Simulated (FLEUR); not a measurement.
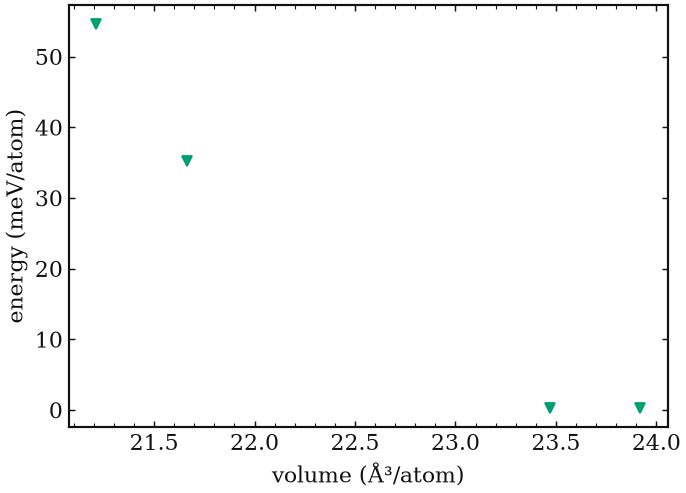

The picture above shows the energy against volume for GeSe, space group Pnma (No. 62).

Cell as given: a = 10.790 Å, b = 3.820 Å, c = 4.380 Å, α = 90.00°, β = 90.00°, γ = 90.00°; 8 atoms.

Calculation (FLEUR MaX-R8.1 (later development tree)): all-electron LAPW DFT, no spin polarisation; energies at scaled volumes of the given cell, shape and fractions fixed, counted from the fit's minimum, third-order Birch-Murnaghan fit. Level: PBE.

| setting | value |
| --- | --- |
| k mesh | 3×7×6 |
| occupations | Fermi–Dirac |
| smearing width | 0.05 eV |
| potentials | all electron |
| program settings | basis FLAPW, kmax 3.5 1/bohr |

The point at volume 22.57 Å³/atom is left out of the plot. What does the calculation give there?

| volume (Å³/atom) | energy (meV/atom) |
| --- | --- |
| 22.57 | 10.98 |

Keep in mind: shape and atomic fractions are frozen while scaling, which makes layered, chain and framework solids too stiff.
